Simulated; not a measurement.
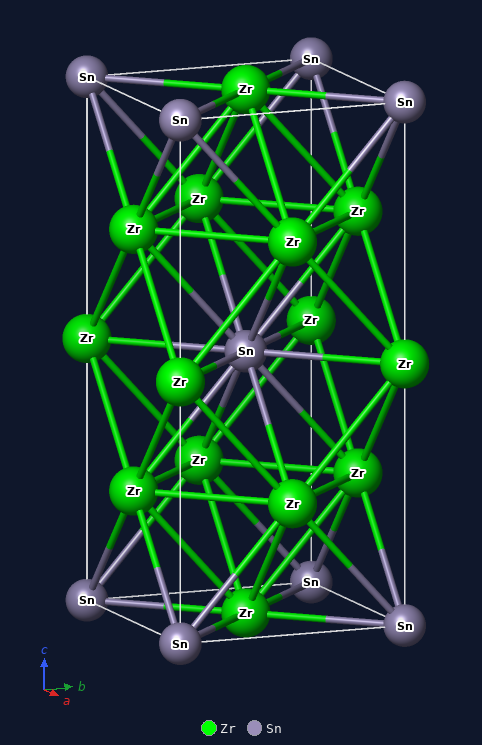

Structure drawing (ball-and-stick), viewed slightly off an axis. The wireframe shows the conventional unit cell. Cell: a = 4.35 Å, b = 4.35 Å, c = 9.55 Å, α = 90.00°, β = 90.00°, γ = 90.00°.

Origin of the cell: a structure listed in the Materials Project. Earlier steps of the study may have refined or changed the cell and positions. An electronic-structure calculation with the program was run on it.

### State composition, symmetry and coordination.

The material is Zr₃Sn. It belongs to space group I4/mmm (No. 139) and has a body-centred tetragonal lattice. It has 8 atoms to the cell (6 Zr, 2 Sn). The neighbours of Zr are eight Zr and four Sn in a cuboctahedral arrangement (about 3.1 to 3.2 Å to Zr, 3.1 to 3.2 Å to Sn). The neighbours of Sn are twelve Zr in a cuboctahedral arrangement at about 3.1 to 3.2 Å. The bonds build a three-dimensional framework.

Calculation details: DFT r2SCAN, scalar-relativistic, plane waves, PAW; E_cut = 500 eV, k-points about 0.15 Å⁻¹ apart, Gaussian smearing of 0.1 eV, no spin polarisation.

### Does it come out as a metal, or with a gap?

No gap: in this calculation bands cross the Fermi level.

### What are the atomic charges by Bader's partition?

Zr +0.51 to +0.55 e; Sn -1.58 e.

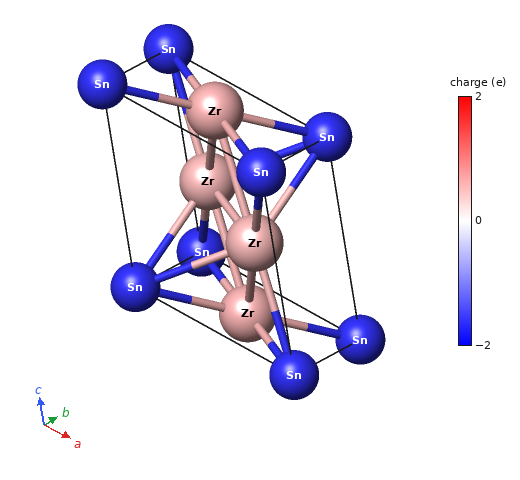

The atoms coloured by those charges. The run's cell of 4 atoms is drawn in a reduced setting, so axes and origin can differ from the first picture.

### Does this geometry sit at a stationary point of the energy?

Yes. All forces vanish to within 0.01 eV/Å. The pressure is 0.0 GPa, close to zero.

Timing: the r2SCAN single point behind this (4 atoms in its input) needed 4.5 min (wall time) on one thread (processor not recorded). The program was a development build.
